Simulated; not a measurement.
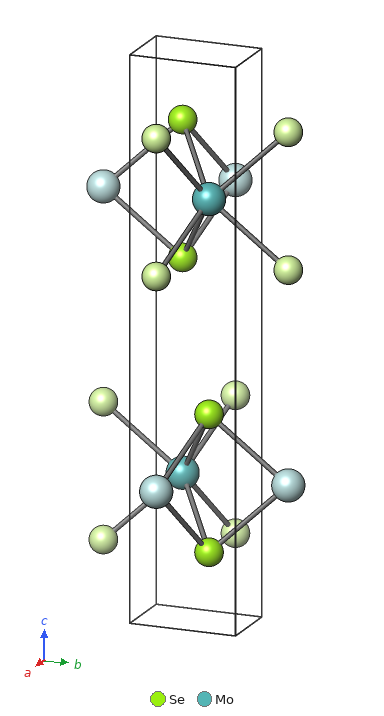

The figure gives a ball-and-stick picture of the atoms, viewed slightly off an axis. The simulation cell is drawn as a box. Every bond is drawn to its end, so some atoms lie outside the box, in fainter colours.

Run with DFT, PAW plane waves, r2SCAN and these settings: plane-wave cutoff 500 eV, a 9×9×2 k-point mesh, Fermi-Dirac smearing of 0.1 eV, no spin polarisation.

Question: List the Bader charges.

Answer: Mo +1.07 e; Se -0.54 e.

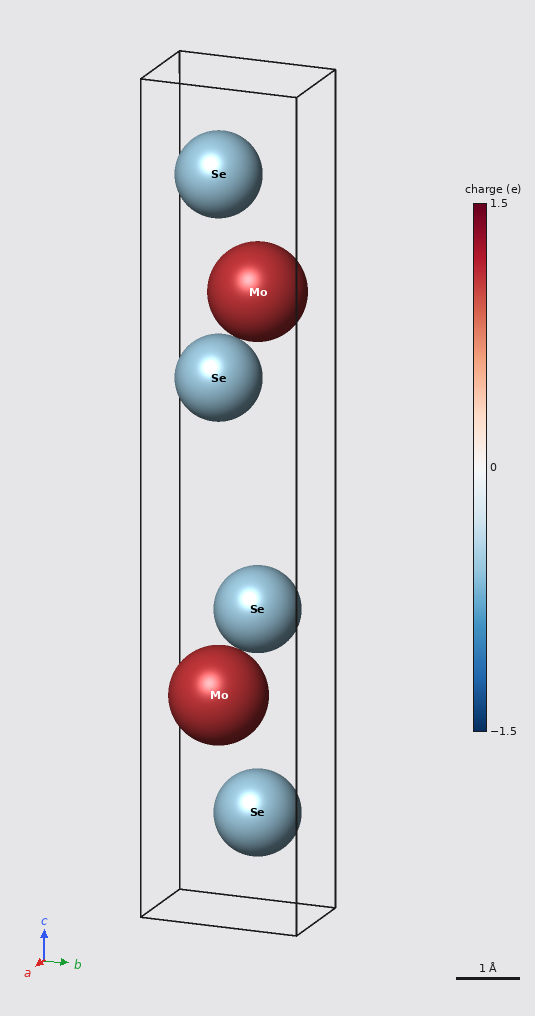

The atoms coloured by those charges.

Starting structure: a structure as deposited in the Crystallography Open Database, scaled to 100.1 % of the listed volume. This is the structure after a relaxation with the program, DFT, PAW plane waves, r2SCAN.

The run behind this (6 atoms in its input) took 72 s (wall time) on 2 threads of Intel Xeon Platinum 8488C (Sapphire Rapids). The host was shared, so the time is rough. The program was a development build.
